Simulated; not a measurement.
# ZrO2: B on a O site

What does B on a O site do to the electrons of ZrO2 (P4_2/nmc host)? The defect is relaxed in a supercell and its densities are compared with the perfect crystal's.

Program: an electronic-structure code. Level of theory: DFT PBE, scalar-relativistic, plane waves, PAW. These are calculated values, not measurements.

### Step 1. The structure to begin with

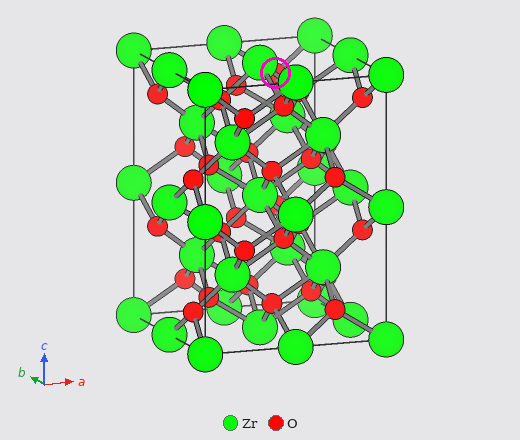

Start, viewed slightly off an axis; zirconium green, oxygen red. Atoms on the faces are drawn again on the opposite ones. Atom 17 is ringed.

Structure file:

```xyz
48
Lattice="3.5961 -3.5961 -5.1770 3.5961 -3.5961 5.1770 -7.1922 -7.1922 0.0000" Properties=species:S:1:pos:R:3 pbc="T T T"
Zr    0.0000    0.0000    0.0000
Zr    3.5961   -3.5961    0.0000
Zr    0.0000  -10.7883    0.0000
Zr   -3.5961   -7.1922    0.0000
Zr    0.0000   -7.1922    0.0000
Zr   -3.5961   -3.5961    0.0000
Zr    0.0000   -3.5961    0.0000
Zr    3.5961   -7.1922    0.0000
Zr   -1.7980   -8.9902   -2.5885
Zr   -1.7980   -8.9902    2.5885
Zr   -1.7980   -5.3941   -2.5885
Zr   -1.7980   -5.3941    2.5885
Zr    1.7980   -5.3941    2.5885
Zr    1.7980   -5.3941   -2.5885
Zr    1.7980   -1.7980    2.5885
Zr    1.7980   -1.7980   -2.5885
O     0.0000  -12.5863    1.0509
O    -3.5961   -8.9902    1.0509
O     0.0000   -8.9902    1.0509
O    -3.5961   -5.3941    1.0509
O     0.0000   -5.3941    1.0509
O     3.5961   -8.9902    1.0509
O     0.0000   -1.7980    1.0509
O     3.5961   -5.3941    1.0509
O    -3.5961   -8.9902   -1.5376
O    -3.5961   -8.9902    3.6394
O     0.0000   -8.9902    3.6394
O     0.0000   -8.9902   -1.5376
O     0.0000   -5.3941    3.6394
O     0.0000   -5.3941   -1.5376
O     3.5961   -5.3941   -1.5376
O     3.5961   -5.3941    3.6394
O    -1.7980  -10.7883   -3.6394
O    -1.7980  -10.7883    1.5376
O    -1.7980   -7.1922   -3.6394
O    -1.7980   -7.1922    1.5376
O     1.7980   -7.1922    1.5376
O     1.7980   -7.1922   -3.6394
O     1.7981   -3.5961    1.5376
O     1.7981   -3.5961   -3.6394
O    -1.7980  -10.7883   -1.0509
O    -5.3941   -7.1922   -1.0509
O    -1.7980   -7.1922   -1.0509
O     1.7980  -10.7883   -1.0509
O    -1.7980   -3.5961   -1.0509
O     1.7980   -7.1922   -1.0509
O     5.3941   -7.1922   -1.0509
O     1.7980   -3.5961   -1.0509
```

The runs take a perfect supercell of 48 atoms; the defect goes to fractional position (0.773, 0.977, 0.875).

### Step 2. The perfect supercell

Contents of input.yaml:

```yaml
crystal:
  lattice:
    - [3.5961, -3.5961, -5.177]
    - [3.5961, -3.5961, 5.177]
    - [-7.1922, -7.1922, 0.0]
  atoms:
    - { symbol: Zr, position: [0.0, 0.0, 0.0] }
    - { symbol: Zr, position: [0.5, 0.5, 0.0] }
    - { symbol: Zr, position: [0.75, 0.75, 0.75] }
    - { symbol: Zr, position: [0.25, 0.25, 0.75] }
    - { symbol: Zr, position: [0.5, 0.5, 0.5] }
    - { symbol: Zr, position: [0.0, 0.0, 0.5] }
    - { symbol: Zr, position: [0.25, 0.25, 0.25] }
    - { symbol: Zr, position: [0.75, 0.75, 0.25] }
    - { symbol: Zr, position: [0.75, 0.25, 0.75] }
    - { symbol: Zr, position: [0.25, 0.75, 0.75] }
    - { symbol: Zr, position: [0.5, 0.0, 0.5] }
    - { symbol: Zr, position: [0.0, 0.5, 0.5] }
    - { symbol: Zr, position: [0.25, 0.75, 0.25] }
    - { symbol: Zr, position: [0.75, 0.25, 0.25] }
    - { symbol: Zr, position: [0.0, 0.5, 0.0] }
    - { symbol: Zr, position: [0.5, 0.0, 0.0] }
    - { symbol: O, position: [0.7735, 0.9765, 0.875] }
    - { symbol: O, position: [0.2735, 0.4765, 0.875] }
    - { symbol: O, position: [0.5235, 0.7265, 0.625] }
    - { symbol: O, position: [0.0235, 0.2265, 0.625] }
    - { symbol: O, position: [0.2735, 0.4765, 0.375] }
    - { symbol: O, position: [0.7735, 0.9765, 0.375] }
    - { symbol: O, position: [0.0235, 0.2265, 0.125] }
    - { symbol: O, position: [0.5235, 0.7265, 0.125] }
    - { symbol: O, position: [0.5235, 0.2265, 0.875] }
    - { symbol: O, position: [0.0235, 0.7265, 0.875] }
    - { symbol: O, position: [0.2735, 0.9765, 0.625] }
    - { symbol: O, position: [0.7735, 0.4765, 0.625] }
    - { symbol: O, position: [0.0235, 0.7265, 0.375] }
    - { symbol: O, position: [0.5235, 0.2265, 0.375] }
    - { symbol: O, position: [0.7735, 0.4765, 0.125] }
    - { symbol: O, position: [0.2735, 0.9765, 0.125] }
    - { symbol: O, position: [0.9765, 0.2735, 0.875] }
    - { symbol: O, position: [0.4765, 0.7735, 0.875] }
    - { symbol: O, position: [0.7265, 0.0235, 0.625] }
    - { symbol: O, position: [0.2265, 0.5235, 0.625] }
    - { symbol: O, position: [0.4765, 0.7735, 0.375] }
    - { symbol: O, position: [0.9765, 0.2735, 0.375] }
    - { symbol: O, position: [0.2265, 0.5235, 0.125] }
    - { symbol: O, position: [0.7265, 0.0235, 0.125] }
    - { symbol: O, position: [0.7265, 0.5235, 0.875] }
    - { symbol: O, position: [0.2265, 0.0235, 0.875] }
    - { symbol: O, position: [0.4765, 0.2735, 0.625] }
    - { symbol: O, position: [0.9765, 0.7735, 0.625] }
    - { symbol: O, position: [0.2265, 0.0235, 0.375] }
    - { symbol: O, position: [0.7265, 0.5235, 0.375] }
    - { symbol: O, position: [0.9765, 0.7735, 0.125] }
    - { symbol: O, position: [0.4765, 0.2735, 0.125] }
basis:
  ecutwfc: 420
  fft_grid_basis: typed
kpoints:
  mp_grid: { grid: [2, 2, 1] }
hamiltonian:
  xc: pbe
  pseudopotentials: { kind: paw }
scf:
  occupations: { method: gaussian, width: 0.05 }
output:
  forces: true
  stress: false
  eigenvalues: true
  bader: false
  write_density: true
  volumetric_format: npy
```

Run with:

```console
dft run input.yaml --threads 4 --pin off --max-ram 10240MiB --backend cpu --events-out ev --progress --plain --runs-dir out
```

Log, cut to the lines that bear on the results:

```text
Warning: RAYON_NUM_THREADS=4 ignored (pool sized by the plan → 4); use --threads N
[...]
Pseudopotentials: kind: paw
Pseudopotential: Zr, paw, valence charge 12, recommended cutoff 420 eV (normal), Zr.paw
Pseudopotential: O, paw, valence charge 6, recommended cutoff 420 eV (normal), O.paw
Functional definition: PBE
[...]
Crystal: 48 atoms, lattice volume = 535.589 Å³
Basis set: ecut = 420 eV, 10397 PW (Γ), exchange–correlation on 100×100×144 points (8 copies of the dense FFT grid, shifted against one another)
Bands: 240, of which v1, the nominal top of the filled ones, is band 192 counted from 1 (191 counted from 0)
Symmetry: 64 space group operations
[...]
SCF iter   6: F=-85182.297639 eV  HF=-85182.297639 eV  |F-HF|=6.27e-8  |Δ(HF+E_count)|=   5.01e-7  Δρ=6.40e-6  dr2=7.74e-8  ethr=2.60e-11  ⟨swp⟩=8.0  Hψ=2547  notcnv=0
[...]
SCF converged after 6 iterations
Free energy (F): -85182.297639 eV
[...]
E sigma→0 (E₀):  -85182.297639 eV
Fermi energy:    13.322618 eV
[...]
--- Forces (eV/Å), atoms counted from 1 ---
  atom   1  Zr    -0.00000000    -0.00000000     0.00000000
  atom   2  Zr    -0.00000000     0.00000000    -0.00000000
  atom   3  Zr    -0.00000000     0.00000000     0.00000000
  atom   4  Zr    -0.00000000    -0.00000000     0.00000000
  atom   5  Zr    -0.00000000    -0.00000000    -0.00000000
  atom   6  Zr    -0.00000000    -0.00000000    -0.00000000
  atom   7  Zr    -0.00000000    -0.00000000    -0.00000000
  atom   8  Zr    -0.00000000    -0.00000000     0.00000000
[...]
--- Band table (eV) ---
[...]
```

It took 5.5 s on 4 threads of Arm Neoverse V1, shared host; peak memory 1.9 GiB.

[end of part 1 of 4]
